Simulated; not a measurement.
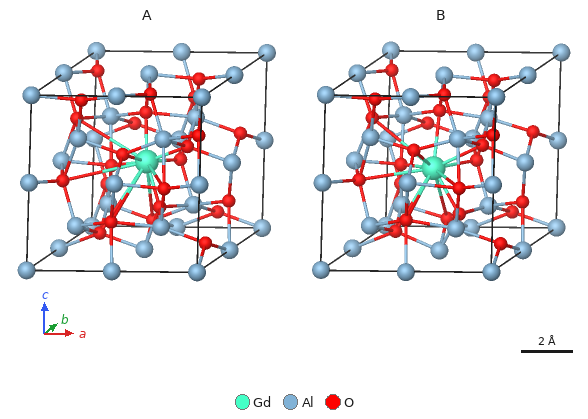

Two geometries of a defect cell of composition GdAl15O24, drawn at one scale. One is the start of a relaxation, the other its converged end. Style: ball-and-stick. Shown: the cell of the calculation (origin shifted), slightly off an axis.

Level of theory: DFT PBE, scalar-relativistic, plane waves, PAW. Set-up: plane-wave cutoff 420 eV; k-point mesh 2 × 2 × 2; occupations gaussian; smearing width 0.02 eV; mesh shifted by (0.5, 0.5, 0.5); collinear spin; atoms relaxed in a fixed cell; force threshold 0.03 eV/Å; at most 40 steps.

**Which one is relaxed?**

Structure B is the relaxed one. The atom that moves furthest is the Gd atom (0.39 Å along [−1 −1 −1]). By element the largest moves are Gd 0.39 Å, O 0.36 Å, Al 0.09 Å. The cell doesn't change. Among the contacts that change: Gd–O 3.465 → 3.026 Å, Gd–O 1.991 → 2.359 Å, Al–Gd 2.681 → 3.014 Å, Gd–O 1.874 → 2.084 Å. Bond angles that change, for instance: Gd–O–Al 132.2° → 115.6°, Al–O–Al 132.2° → 147.2°, Gd–O–Al 120.4° → 107.7°. Over 6 geometry steps the energy falls by 6.281 eV per cell of the calculation. Largest force component: 9.2 eV/Å at the start, 0.0061 eV/Å at the end.

Limits of the set-up: the periodic images lie only 7.1 Å apart, so the values are limited by the cell's size.

The PBE relaxation behind this (40 atoms in its input) took 47 s of wall time on 8 threads of Arm Neoverse V1, with a peak memory of 1.3 GiB. Launch command: `dft run input.yaml --threads 8 --pin off --max-ram 16384MiB --backend cpu --events-out ev --progress --plain --runs-dir out`. The host was shared, and the program was a development build.
